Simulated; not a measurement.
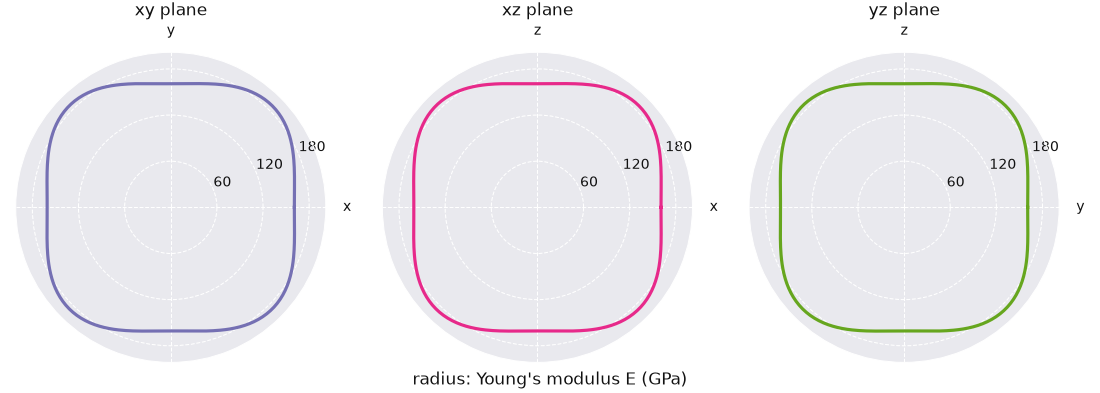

The figure shows the Young's modulus as a function of direction in the xy, xz and yz planes.

Calculation: elastic stress-strain coefficients at zero temperature from small strains of the given cell, Voigt order xx yy zz yz xz xy, Cartesian axes of the cell vectors; plane waves with PAW datasets, Γ-centred k mesh. Level: PBEsol, no spin polarisation.

### For which of these solids was it computed?
A. Ta, Im-3m (No. 229), 17.7 Å³/atom, ions relaxed
B. AlAs, F-43m (No. 216), 22.8 Å³/atom, ions relaxed
C. MgB₂, P6/mmm (No. 191), 9.5 Å³/atom, ions relaxed

A, Ta: E along x, y, z: 161, 161, 161 GPa. The others give: AlAs, E along x, y, z: 71.6, 71.6, 71.6 GPa; MgB₂, E along x, y, z: 422, 422, 262 GPa.

For MgB₂, limits of the calculation: metal sensitive to the k mesh.

For Ta, limits of the calculation: metal sensitive to the k mesh.

Run times: 3 timed runs behind this (PBEsol elastic-constant) took 63 s to 2.3 min of wall time each, on one thread of Arm Neoverse V2 or Intel Xeon Platinum 8375C (Ice Lake). The hosts were shared, so the times are rough. The program was a development build.
